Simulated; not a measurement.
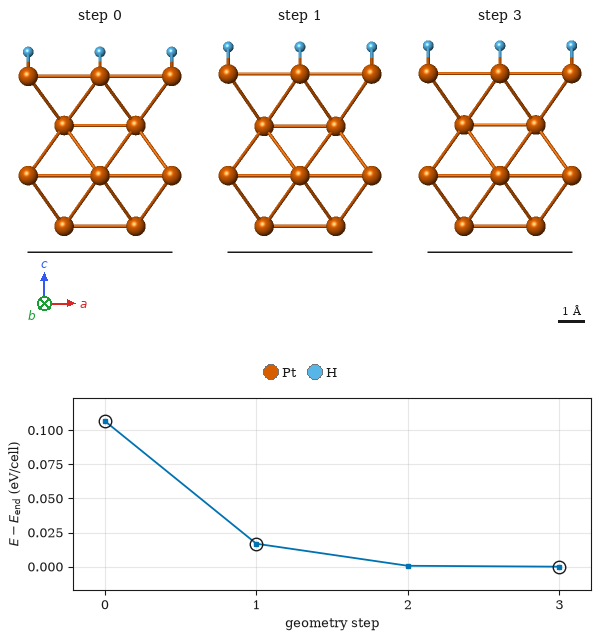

Frames of a constrained relaxation of a slab of composition HPt₄ (cut from the Fm-3m phase), marked on the history of the run. Style: ball-and-stick. Shown: the 2 × 3 repeat of the cell, outlined in the plane, without the vacuum, along the b axis.

Case: H put at a bridge Pt-Pt site. The slab is the (1 0 0) face of Pt with H on it. 2 atoms are held fixed.

All numbers below come from DFT PBEsol, scalar-relativistic, plane waves, PAW.

The input:
```yaml
crystal:
  lattice:
    - [2.7704872841, 0.0, 0.0]
    - [0.0, 2.7704872841, 0.0]
    - [0.0, 0.0, 24.8770910374]
  atoms:
    - { symbol: Pt, position: [0.5, 0.5, 0.3416798205] }
    - { symbol: Pt, position: [0.0, 0.0, 0.4204281896] }
    - { symbol: Pt, position: [0.5, 0.5, 0.4982057973] }
    - { symbol: Pt, position: [0.0, 0.0, 0.5745140848] }
    - { symbol: H, position: [0.0, 0.5, 0.6122998532] }
basis:
  ecutwfc: 420
kpoints:
  mp_grid: { grid: [10, 10, 1] }
hamiltonian:
  xc: pbesol
scf:
  occupations: { method: gaussian, width: 0.1 }
output:
  forces: true
  eigenvalues: true
  write_density: true
  write_potential: true
  elf: true
  volumetric_format: npy
relax:
  adjacent_minimum: "off"
  f_tol: 0.03
  max_steps: 70
  constraints: [{ sites: [0, 1] }]
efield:
  axis: 3
  dipole_correction: true
  ramp_width: 0.04
```

Run as
```bash
dft run input.yaml --threads 2 --pin off --max-ram 5120MiB --backend cpu --events-out ev --progress --plain --runs-dir out
```

**Describe the path.**

The energy falls by 0.107 eV per cell of the calculation in 3 geometry steps. Largest force component left free by the constraints: 1.1 eV/Å at the start, 0.0081 eV/Å at the end. The atom that moves furthest is H5 (0.24 Å along the normal (+c)). By element the largest moves are H 0.24 Å, Pt 0.11 Å. The lattice vectors keep their values. Near-neighbour distances that change, for instance: Pt4–H5 1.674 → 1.752 Å, Pt3–Pt4 2.728 → 2.789 Å, Pt2–Pt3 2.753 → 2.768 Å. Among the angles between lasting bonds that change: Pt4–H5–Pt4 111.7° → 104.5°. Cost: 56 s on 2 threads of Arm Neoverse V2, with other jobs on the host, peak memory 0.54 GiB. From step 0 to 1: H5 moves most (0.19 Å), energy −89.9 meV per cell of the calculation. From step 1 to 3: Pt3 moves most (0.05 Å), energy −16.8 meV per cell of the calculation.

```tsv
step	E − E(0), meV/atom	largest force component, eV/Å
0	0.00	1.0905
1	-17.99	0.6211
2	-21.22	0.0988
3	-21.35	0.0081
```

Limits of the set-up: the periodic images lie only 2.8 Å apart, so the values are limited by the cell's size.
